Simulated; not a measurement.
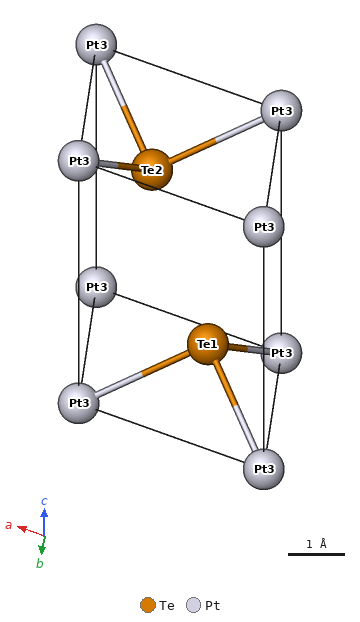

Fig. 1: The input geometry (ball-and-stick view of the cell of the calculation, seen at an oblique angle; atoms are numbered from 1 in the order of the input). Near neighbours in the crystal (not all of them lie inside the picture): Te has 3 Pt at 2.71 Å; Pt has 6 Te at 2.71 Å.

**Run report: PtTe2, single-point calculation**

- system: PtTe2 (P-3m1, 3 atoms in the cell)
- method: DFT PBE, scalar-relativistic, plane waves, PAW, no spin polarisation

The structure derives from an entry of the Crystallography Open Database. It belongs to a series of runs on one base structure; here: states of the whole zone by energy, transport at constant relaxation time. Figures and captions count atoms from 1; the log counts them from 0 in places.

### The input
```yaml
crystal:
  lattice:
    - [4.0540838131, 0.0, 0.0]
    - [-2.0270419065, 3.5109395713, 0.0]
    - [0.0, 0.0, 5.1196309014]
  atoms:
    - { symbol: Te, position: [0.3333333333, 0.6666666667, 0.265448472] }
    - { symbol: Te, position: [0.6666666667, 0.3333333333, 0.734551528] }
    - { symbol: Pt, position: [0.0, 0.0, 0.0] }
basis:
  ecutwfc: 420
  ecutrho_ratio: 4
kpoints:
  mp_grid: { grid: [10, 10, 8] }
hamiltonian:
  xc: pbe
scf:
  occupations: { method: gaussian, width: 0.05 }
output:
  forces: true
  stress: true
  eigenvalues: true
  states_by_energy: { minimum_broadening: 0.05 }
```

Run as:
```bash
dft run input.yaml --threads 4 --pin off --max-ram 9216MiB --backend cpu --events-out ev --progress --plain --runs-dir out
```

### Output
```
Engine: dft, x86_64-unknown-linux-gnu
Pseudopotentials: kind: paw
Pseudopotential: Te, paw, valence charge 16, recommended cutoff 420 eV (normal), Te.paw
Pseudopotential: Pt, paw, valence charge 18, recommended cutoff 420 eV (normal), Pt.paw
Functional definition: PBE
  parameter kappa = 0.804
  parameter beta = 0.06672455060314922
  exchange = pbe_x(kappa = kappa, mu = beta*pi^2/3)
  correlation = pbe_c(beta = beta)
Crystal: 3 atoms, lattice volume = 72.871 Å³
Basis set: ecut = 420 eV, 1409 PW (Γ), exchange–correlation on 60×60×72 points (8 copies of the dense FFT grid, shifted against one another)
Bands: 30, of which v1, the nominal top of the filled ones, is band 25 counted from 1 (24 counted from 0)
Symmetry: 12 space group operations
Space group: P-3m1 (ITA 164), of the structure as read, at distance tolerance 4.2e-5 Å
k-points: 94 of 800
Non-local potential: Te, projectors of the file, l = 0: 2, l = 1: 2, l = 2: 2, l = 3: 2
Non-local potential: Pt, projectors of the file, l = 0: 3, l = 1: 2, l = 2: 2, l = 3: 1
PAW form: soft (Blöchl's): semilocal exchange-correlation on the pseudo side does not see the compensation charge
PAW one-centre angular grid: Te, 590 points (default); XC on 64 Gauss nodes
PAW one-centre angular grid: Pt, 590 points (default); XC on 64 Gauss nodes
Initial density: superposition of atomic densities (neutral atoms: chi_scale 0, normalization atom), corrected by the library's trained network
Initial wavefunctions: pseudopotential atomic-orbital guess
Functional: x = pbe(κ = 0.804, μ = 0.2195149727645171), c = pbe(β = 0.06672455060314922)
SCF iter   1: F=—  HF=-26484.049182 eV  |F-HF|=—  |Δ(HF+E_count)|=         —  Δρ=3.08e-3  dr2=6.87e-3  ethr=1.77e-3  ⟨swp⟩=6.4  Hψ=12255  notcnv=0
preconditioner: auto → LDOS  [metal: Δε(μ)=0.025 eV  Ē_g=8.949 eV  σ=0.050 eV  W_gap=0.28  n_scr=22 (ndim 8)  ℏωp=20.4 eV  f_vac=0.010  D(μ)=2.13/eV (n_scr^D=20)  β→1.0]
SCF iter   2: F=—  HF=-26484.049358 eV  |F-HF|=—  |Δ(HF+E_count)|=   1.76e-4  Δρ=1.49e-3  dr2=2.94e-3  ethr=1.37e-5  ⟨swp⟩=2.0  Hψ=5952  notcnv=0  defer=81
preconditioner: auto → Kerker (q_TF=auto, 2.562 Å⁻¹)  [metal: Δε(μ)=0.034 eV  Ē_g=8.949 eV  σ=0.050 eV  W_gap=0.37  n_scr=22 (ndim 8)  ℏωp=20.4 eV  f_vac=0.009  D(μ)=2.06/eV (n_scr^D=20)  β→0.5]
SCF iter   3: F=—  HF=-26484.048488 eV  |F-HF|=—  |Δ(HF+E_count)|=   8.70e-4  Δρ=4.52e-4  dr2=9.24e-5  ethr=5.87e-6  ⟨swp⟩=2.0  Hψ=4707  notcnv=0  defer=81
SCF iter   4: F=—  HF=-26484.048531 eV  |F-HF|=—  |Δ(HF+E_count)|=   4.31e-5  Δρ=1.93e-4  dr2=1.51e-5  ethr=1.85e-7  ⟨swp⟩=3.0  Hψ=5052  notcnv=0  defer=81
SCF iter   5: F=—  HF=-26484.048553 eV  |F-HF|=—  |Δ(HF+E_count)|=   2.14e-5  Δρ=3.24e-5  dr2=1.02e-6  ethr=3.02e-8  ⟨swp⟩=2.0  Hψ=3772  notcnv=0  defer=81
SCF iter   6: F=—  HF=-26484.048553 eV  |F-HF|=—  |Δ(HF+E_count)|=   9.53e-7  Δρ=8.93e-6  dr2=1.04e-7  ethr=2.04e-9  ⟨swp⟩=2.0  Hψ=3766  notcnv=0  defer=81
SCF iter   7: F=-26484.048554 eV  HF=-26484.048554 eV  |F-HF|=2.04e-9  |Δ(HF+E_count)|=   5.63e-8  Δρ=3.83e-6  dr2=1.90e-8  ethr=2.00e-10  ⟨swp⟩=7.9  Hψ=11423  notcnv=0
SCF 1 converged in 7 iterations: F = -26484.048554 eV  dr2 = 1.90e-8
  greatest PAW one-centre occupation: 1.000 electrons in one spin orbital (limit 2), on the Pt atom at site 2 (counted from 0), in its partial waves of l = 0
NSCF: frozen V_eff on 8 k-points
SCF converged after 7 iterations
Free energy (F): -26484.048554 eV
Harris-Foulkes:  -26484.048554 eV  (|F-HF|=2.04e-9)
Internal energy: -26484.045956 eV  (E = F + TS)
E sigma→0 (E₀):  -26484.047255 eV
Entropy (-TS):   -0.002598 eV (-0.866 meV/atom)
Fermi energy:    13.874180 eV
--- Per-component energies (eV) ---
  E_band       = -691.214683
  E_kinetic    = 1001.453349
  E_local      = -4378.325724  (includes V_loc(G=0)·N_el)
  E_nonlocal   = -421.377705
  E_hartree    = 2334.893843
  E_xc         = -511.906969
  E_vxc        = -513.263346  (∫ρ·V_xc dr)
  E_paw        = -18779.286938  (= ΣΔE_a)
  E_vpaw       = -1049.490220  (= ΣTr[D̂ρ^β])
  E_aug_tail   = -0.000143  (compensation charges beyond the density's cutoff)
  E_ewald      = -5729.495669
  E_smearing   = -0.002598  (= −TS)
  E_closure    = 0.000000  (closes the sum)
  Σ components = -26484.048554   (vs F -26484.048554, Δ=0.00e0)
--- Forces (eV/Å), atoms counted from 1 ---
  atom   1  Te    -0.00000000    -0.00000000    -0.01268758
  atom   2  Te     0.00000000     0.00000000     0.01268758
  atom   3  Pt     0.00000000     0.00000000     0.00000000
  max |Σ_I F_I| component: 1.73e-18 eV/Å
--- Stress (GPa, compression-positive) ---
        3.609744      -0.000000       0.000000
       -0.000000       3.609744      -0.000000
       -0.000000      -0.000000       3.516891
  P = ⅓ Tr σ = 3.5788 GPa (35.788 kbar)
--- Band table (eV; the first three rows and the last of 94) ---
  k-point 0: bands = ["-85.1693", "-39.4298", "-39.4298", "-39.3459", "-23.6816", "-23.6816", "-23.6696", "-23.6631", "-23.6597", "-23.6597", "-23.6590", "-23.6590", "-23.6523", "-23.6523", "-0.1522", "3.4003", "7.1741", "8.2567", "8.2567", "10.2075", "10.2075", "11.2504", "13.4127", "13.4127", "14.7097", "14.7097", "15.4805", "16.5305", "18.0899", "19.8841"]
  k-point 1: bands = ["-85.1693", "-39.4298", "-39.4298", "-39.3459", "-23.6810", "-23.6810", "-23.6695", "-23.6632", "-23.6616", "-23.6616", "-23.6576", "-23.6576", "-23.6525", "-23.6525", "-0.0729", "3.1144", "7.5211", "8.2731", "8.2731", "10.2002", "10.2002", "11.2700", "13.2386", "13.2386", "14.9421", "14.9421", "15.0242", "16.6572", "18.4369", "19.7788"]
  k-point 2: bands = ["-85.1693", "-39.4298", "-39.4298", "-39.3459", "-23.6793", "-23.6793", "-23.6693", "-23.6640", "-23.6640", "-23.6633", "-23.6565", "-23.6565", "-23.6528", "-23.6528", "0.1617", "2.4834", "8.3073", "8.3138", "8.3138", "10.1841", "10.1841", "11.3331", "12.9257", "12.9257", "14.0698", "15.4250", "15.4250", "17.0794", "19.0385", "19.4872"]
  k-point 93: bands = ["-85.1692", "-39.4321", "-39.4316", "-39.3457", "-23.6748", "-23.6744", "-23.6726", "-23.6621", "-23.6591", "-23.6586", "-23.6577", "-23.6574", "-23.6565", "-23.6564", "2.1208", "2.2392", "7.6034", "7.7935", "8.4575", "9.4526", "9.8896", "10.2710", "10.4893", "11.1526", "11.3464", "16.4310", "16.4555", "19.5302", "20.2778", "20.9208"]
```

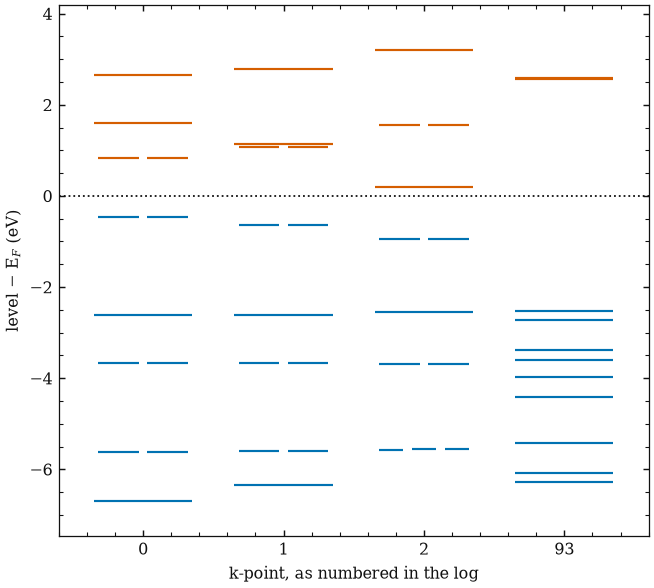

Fig. 2: Kohn–Sham levels near the Fermi level (dotted) at the few k-points that the log prints; levels within 0.02 eV of each other stand side by side. The system is metallic on the full mesh.

### Key numbers

- outcome: converged
- space group (tolerance 0.01 Å): P-3m1 (164)
- electrons treated: 50
- free energy: −26484.0486 eV
- Fermi energy: 13.874 eV
- gap on the k-point mesh: none (metallic)
- pressure: 3.58 GPa
- largest force (length of the vector): 0.013 eV/Å
- hardware: 4 threads of Intel Xeon @ 2.50GHz (Skylake/Cascade Lake), 32 GiB of memory available, shared host
- wall time: 3.8 min (CPU time 14 min)
- peak memory: 1.3 GiB

### Notes

Spin–orbit coupling is left out, which matters for Pt.
